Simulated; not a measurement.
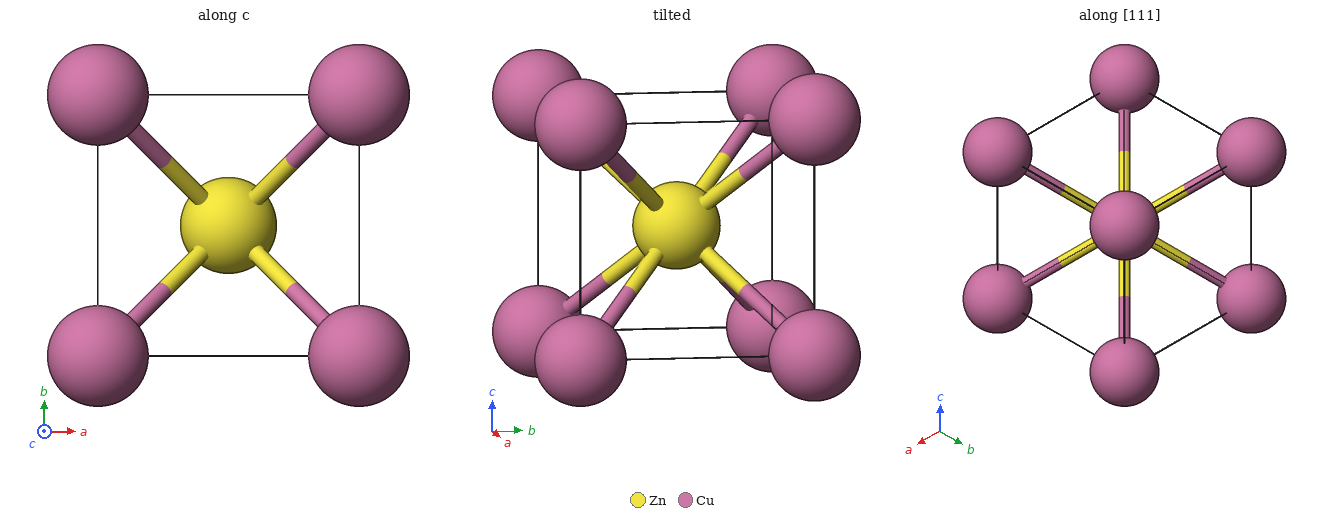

The structure above is drawn in ball-and-stick style and viewed along the c axis, slightly off an axis and along [111]. The parallelepiped is the conventional unit cell. Cell: a = 2.885 Å, b = 2.885 Å, c = 2.885 Å, α = 90.00°, β = 90.00°, γ = 90.00°.

Describe the arrangement of the atoms.

- The stoichiometry is ZnCu.
- The structure has Pm-3m (No. 221) symmetry and a primitive cubic lattice.
- The structure is of the kind named caesium chloride (CsCl, B2) type.
- It has 2 atoms to the cell (1 Zn, 1 Cu).
- The coordination shell of Zn holds eight Cu in a cubic arrangement at about 2.5 Å. Cu is coordinated by eight Zn in a cubic arrangement at about 2.5 Å. Some metal-metal contacts may not be counted.
- The bonds build a three-dimensional framework.

Provenance: a structure as deposited in the Crystallography Open Database. The cell was then strained or its atoms displaced on purpose. The program was used for an electronic-structure calculation on it.

Time and hardware: the run behind this (2 atoms in its input) needed 4.7 s on one thread of Arm Neoverse V2, with a peak memory of 0.39 GiB. The host was shared, so the time is rough. The program was a development build.
